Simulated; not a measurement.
## Two runs on MoSe2

System: MoSe2 (R3m, 3 atoms in the cell).
Method of the first run: DFT, LDA, plane waves, PAW, no spin polarisation.

The structure derives from a Materials Project entry. The geometry comes from this level: r2scan-rvv10. Text and figures count atoms from 1; the logs count them from 0 in places.

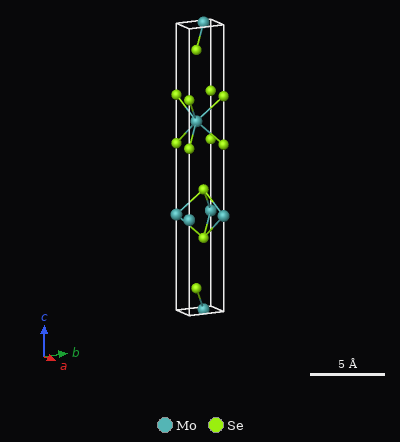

Figure 1. The input geometry (ball-and-stick view of the cell 3 times as large as that of the calculation, set on its symmetry axes, seen slightly off an axis). Near neighbours in the crystal (not all of them lie inside the picture): Mo has 6 Se at 2.53 Å; Se has 3 Mo at 2.53 Å.

### Input, the first run
```yaml
crystal:
  lattice:
    - [1.6541570353, 0.9550280096, 6.5329615161]
    - [-1.6541570353, 0.9550280096, 6.5329615161]
    - [0.0, -1.9100560193, 6.5329615161]
  atoms:
    - { symbol: Mo, position: [0.6667997438, 0.6667997438, 0.6667997438] }
    - { symbol: Se, position: [0.4179202111, 0.4179202111, 0.4179202111] }
    - { symbol: Se, position: [0.2489470451, 0.2489470451, 0.2489470451] }
kpoints:
  mp_grid: { grid: [10, 10, 10] }
  band_path:
    path:
      - [0.0, 0.0, 0.0]
      - [-0.5, -0.5, -0.5]
      - [-0.5, -0.1809135792, -0.8190864208]
      - [-0.1809135792, 0.1809135792, -0.5]
      - [0.0, 0.0, -0.5]
      - [0.0, 0.3404567896, -0.3404567896]
      - [-0.3404567896, 0.0, -0.6595432104]
      - [-0.5, 0.0, -0.5]
      - [0.0, 0.1875, -0.1875]
      - [-0.1628222213, 0.1628222213, -0.5]
    npoints: 1
hamiltonian:
  xc: lda
scf:
  occupations: { method: fixed }
  n_extra_bands: 4
output:
  forces: true
  stress: true
  eigenvalues: true
```

Command:
```bash
dft run input.yaml --threads 2 --pin off --max-ram 2211MiB --backend cpu --events-out ev --progress --plain --runs-dir out
```

Hardware: 2 threads of Arm Neoverse V1, 24 GiB of memory available, shared host.

### Output, shortened to warnings, some set-up lines, iterations and results (the first run)
```
Basis set: ecut = 420 eV, 1239 PW (Γ), FFT grids on a1−a3, a2−a3, a3
Symmetry: 6 space group operations
k-points: 116 of 1000 (time reversal used)
Initial density: superposition of atomic densities (neutral atoms: chi_scale 0, normalization atom), corrected by the library's trained network
[...]
SCF iter   1: F=—  HF=-15611.517133 eV  |F-HF|=—  |Δ(HF+E_count)|=         —  Δρ=7.23e-3  dr2=1.79e-2  ethr=1.77e-3  ⟨swp⟩=4.6  Hψ=10784  notcnv=0  defer=187
SCF iter   2: F=—  HF=-15611.517386 eV  |F-HF|=—  |Δ(HF+E_count)|=   2.53e-4  Δρ=3.75e-3  dr2=3.87e-3  ethr=3.89e-5  ⟨swp⟩=2.0  Hψ=5086  notcnv=0  defer=232
SCF iter   3: F=—  HF=-15611.517476 eV  |F-HF|=—  |Δ(HF+E_count)|=   9.05e-5  Δρ=1.97e-3  dr2=9.91e-4  ethr=8.42e-6  ⟨swp⟩=2.7  Hψ=4506  notcnv=0  defer=232
SCF iter   4: F=—  HF=-15611.517566 eV  |F-HF|=—  |Δ(HF+E_count)|=   8.93e-5  Δρ=2.29e-4  dr2=2.41e-5  ethr=2.15e-6  ⟨swp⟩=2.0  Hψ=4021  notcnv=0  defer=185
SCF iter   5: F=—  HF=-15611.517566 eV  |F-HF|=—  |Δ(HF+E_count)|=   8.70e-8  Δρ=9.11e-5  dr2=8.40e-6  ethr=5.25e-8  ⟨swp⟩=2.0  Hψ=5667  notcnv=0
SCF iter   6: F=—  HF=-15611.517565 eV  |F-HF|=—  |Δ(HF+E_count)|=   4.23e-7  Δρ=2.60e-5  dr2=9.41e-7  ethr=1.83e-8  ⟨swp⟩=2.0  Hψ=5157  notcnv=0
SCF iter   7: F=-15611.517565 eV  HF=-15611.517565 eV  |F-HF|=5.18e-8  |Δ(HF+E_count)|=   5.68e-8  Δρ=7.23e-6  dr2=8.97e-8  ethr=2.17e-10  ⟨swp⟩=5.2  Hψ=15666  notcnv=0
SCF 1 converged in 7 iterations: F = -15611.517565 eV  dr2 = 8.97e-8
NSCF: frozen V_eff on 10 k-points
SCF converged after 7 iterations
Free energy (F): -15611.517565 eV
Harris-Foulkes:  -15611.517565 eV  (|F-HF|=5.18e-8)
Internal energy: -15611.517565 eV  (E = F + TS)
E sigma→0 (E₀):  -15611.517565 eV
Fermi energy:    11.753166 eV
--- Per-component energies (eV) ---
  E_band       = -847.664231
  E_kinetic    = 680.553269
  E_local      = -6085.254266  (includes V_loc(G=0)·N_el)
  E_nonlocal   = -1029.597236
  E_hartree    = 2867.279969
  E_xc         = -390.447679
  E_vxc        = -426.729592  (∫ρ·V_xc dr)
  E_paw        = -6743.760024  (= ΣΔE_a)
  E_vpaw       = 278.790478  (= ΣTr[D̂ρ^β])
  E_aug_tail   = -0.001181  (compensation charges beyond the density's cutoff)
  E_ewald      = -4915.197959
  E_core_change = 4.907541  (= ΣΔE_core)
  E_smearing   = -0.000000  (= −TS)
  E_closure    = -0.000000  (closes the sum)
  Σ components = -15611.517565   (vs F -15611.517565, Δ=0.00e0)
--- Forces (eV/Å), atoms counted from 1 ---
  atom   1  Mo     0.00000000     0.00000000    -0.00076945
  atom   2  Se     0.00000000     0.00000000    -0.29360146
  atom   3  Se     0.00000000    -0.00000000     0.29429395
  max |Σ_I F_I| component: 7.70e-5 eV/Å
--- Stress (GPa, compression-positive) ---
       -4.894475       0.000000       0.000000
        0.000000      -4.894475      -0.000000
        0.000000      -0.000000      -3.725973
  P = ⅓ Tr σ = -4.5050 GPa (-45.050 kbar)
```

The second run used a changed input.

### The two runs side by side

| quantity | the first run | the second run |
| --- | --- | --- |
| outcome | converged | converged |
| free energy per atom (eV) | −5203.8392 | −5308.6946 |
| gap on the mesh (eV) | 0.87 | 1.03 |
| pressure (GPa) | −4.50 | 1.21 |
| largest force (eV/Å) | 0.294 | 0.044 |
| SCF iterations | 7 | 7 |
| irreducible k-points | 116 | 116 |
| plane waves at Γ | 1239 | 1535 |
| wall time (shared host) | 10 s | 24 s |

Which change of the input explains these differences?

The change (lines with − go, lines with + come):
```diff
-  xc: lda
+  xc: r2scan
```

The total energies belong to different methods, so their difference says nothing on which is more stable or more accurate. The gap on the mesh goes from 0.87 to 1.03 eV. The pressure goes from −4.50 to 1.21 GPa. The largest force goes from 0.294 to 0.044 eV/Å. The functional changes from LDA to r2SCAN. The number of SCF iterations is the same. The default cutoff goes from 420 to 500 eV with the change. The plane waves at Γ go from 1239 to 1535. On the same kind of shared host the second run took about 2.3 times as long.

### Output, shortened to warnings, some set-up lines, iterations and results (the second run)
```
Basis set: ecut = 500 eV, 1535 PW (Γ), FFT grids on a1−a3, a2−a3, a3, exchange–correlation on 100×100×200 points (64 copies of the dense FFT grid, shifted against one another)
Symmetry: 6 space group operations
k-points: 116 of 1000 (time reversal used)
Initial density: superposition of atomic densities (neutral atoms: chi_scale 0, normalization atom), corrected by the library's trained network
[...]
SCF iter   1: F=—  HF=-15926.066904 eV  |F-HF|=—  |Δ(HF+E_count)|=         —  Δρ=1.27e-2  dr2=2.21e-1  dr2_τ=3.39e-2  ethr=1.77e-3  ⟨swp⟩=4.7  Hψ=10936  notcnv=0  defer=201
SCF iter   2: F=—  HF=-15926.080849 eV  |F-HF|=—  |Δ(HF+E_count)|=   1.39e-2  Δρ=5.21e-3  dr2=1.75e-2  dr2_τ=1.06e-2  ethr=4.81e-4  ⟨swp⟩=2.7  Hψ=5392  notcnv=0  defer=212
SCF iter   3: F=—  HF=-15926.081705 eV  |F-HF|=—  |Δ(HF+E_count)|=   8.56e-4  Δρ=2.89e-3  dr2=2.13e-3  dr2_τ=1.35e-4  ethr=3.80e-5  ⟨swp⟩=2.2  Hψ=4082  notcnv=0  defer=232
SCF iter   4: F=—  HF=-15926.083960 eV  |F-HF|=—  |Δ(HF+E_count)|=   2.26e-3  Δρ=2.77e-4  dr2=6.07e-5  dr2_τ=7.40e-6  ethr=4.62e-6  ⟨swp⟩=2.5  Hψ=4837  notcnv=0  defer=232
SCF iter   5: F=—  HF=-15926.083932 eV  |F-HF|=—  |Δ(HF+E_count)|=   2.82e-5  Δρ=1.25e-4  dr2=9.09e-6  dr2_τ=3.99e-7  ethr=1.32e-7  ⟨swp⟩=2.0  Hψ=5684  notcnv=0  defer=192
SCF iter   6: F=—  HF=-15926.083934 eV  |F-HF|=—  |Δ(HF+E_count)|=   2.38e-6  Δρ=3.83e-5  dr2=1.71e-6  dr2_τ=8.74e-8  ethr=1.98e-8  ⟨swp⟩=2.0  Hψ=3931  notcnv=0  defer=217
SCF iter   7: F=-15926.083935 eV  HF=-15926.083935 eV  |F-HF|=1.05e-8  |Δ(HF+E_count)|=   5.99e-7  Δρ=9.60e-6  dr2=8.86e-8  dr2_τ=1.92e-9  ethr=2.17e-10  ⟨swp⟩=6.0  Hψ=15546  …
SCF 1 converged in 7 iterations: F = -15926.083935 eV  dr2 = 8.86e-8
NSCF: frozen V_eff on 10 k-points
SCF converged after 7 iterations
Free energy (F): -15926.083935 eV
Harris-Foulkes:  -15926.083935 eV  (|F-HF|=1.05e-8)
Internal energy: -15926.083935 eV  (E = F + TS)
E sigma→0 (E₀):  -15926.083935 eV
Fermi energy:    11.901689 eV
--- Per-component energies (eV) ---
  E_band       = -871.983862
  E_kinetic    = 678.980607
  E_local      = -6059.486230  (includes V_loc(G=0)·N_el)
  E_nonlocal   = -1047.491432
  E_hartree    = 2864.356402
  E_xc         = -375.988306
  E_vxc        = -468.763216  (∫ρ·V_xc dr)
  E_paw        = -7067.505866  (= ΣΔE_a)
  E_vpaw       = 268.823107  (= ΣTr[D̂ρ^β])
  E_aug_tail   = -0.000407  (compensation charges beyond the density's cutoff)
  E_vtau       = 27.236290  (kinetic-family band-sum trace: ∫τ·v_τ [+ j·A + Jᵃ·Aᵃ] dr)
  E_ewald      = -4915.197959
  E_core_change = -3.750744  (= ΣΔE_core)
  E_smearing   = -0.000000  (= −TS)
  E_closure    = -0.000000  (closes the sum)
  Σ components = -15926.083935   (vs F -15926.083935, Δ=0.00e0)
--- Forces (eV/Å), atoms counted from 1 ---
  atom   1  Mo     0.00000000     0.00000000    -0.00077198
  atom   2  Se     0.00000000     0.00000000    -0.04296226
  atom   3  Se     0.00000000    -0.00000000     0.04370412
  max |Σ_I F_I| component: 3.01e-5 eV/Å
--- Stress (GPa, compression-positive) ---
        1.246909       0.000000       0.000000
        0.000000       1.246909       0.000000
        0.000000       0.000000       1.127556
  P = ⅓ Tr σ = 1.2071 GPa (12.071 kbar)
```
